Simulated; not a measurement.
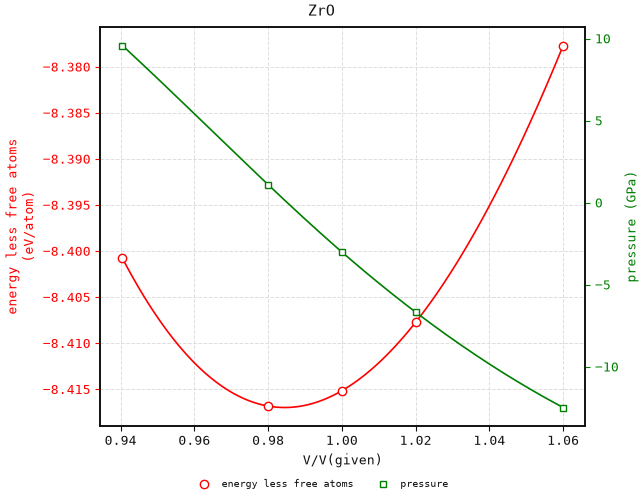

The picture above shows the energy less free atoms and pressure against V/V(given) for ZrO, space group Fm-3m (No. 225).

Starting cell:
```
Zr O
1.0
     0.00000    2.31000    2.31000
     2.31000    0.00000    2.31000
     2.31000    2.31000    0.00000
Zr O
1 1
Direct
  0.00000 0.00000 0.00000
  0.50000 0.50000 0.50000
```

How it was computed, with an electronic-structure code: periodic Kohn-Sham DFT of a crystal at fixed atoms, scaled to the stated factor times the given cell; pressure positive in compression, energy less spherical unpolarised free atoms. Level: PBE.

- method: all-electron LAPW
- relativity: scalar
- k mesh: 10×10×10
- occupations: Fermi–Dirac
- smearing width: 0.02 eV
- basis error target: 0.5 (meV/atom)
- nucleus: Gaussian

V(given) is 12.33 Å³/atom.

How stiff is the solid, and where is its volume at rest?

A third-order Birch–Murnaghan fit gives V0 = 12.14 Å³/atom, B0 = 199 GPa and B′ = 3.9.

How does the pressure vary with V/V(given)?

It falls from 9.6 GPa at V/V(given) 0.941 to −12.5 GPa at 1.060, and changes sign near 0.985.

The computed values:

```csv
V/V(given),energy less free atoms (eV/atom),pressure (GPa)
0.941,-8.4008,9.6
0.980,-8.4168,1.1
1.000,-8.4152,-3.0
1.020,-8.4077,-6.7
1.060,-8.3777,-12.5
```

Time and hardware: 5 timed runs behind this (inputs of 2 atoms) needed 9.1 to 14 s of wall time each (median 10 s), on one thread (processor not recorded). The program was a development build.
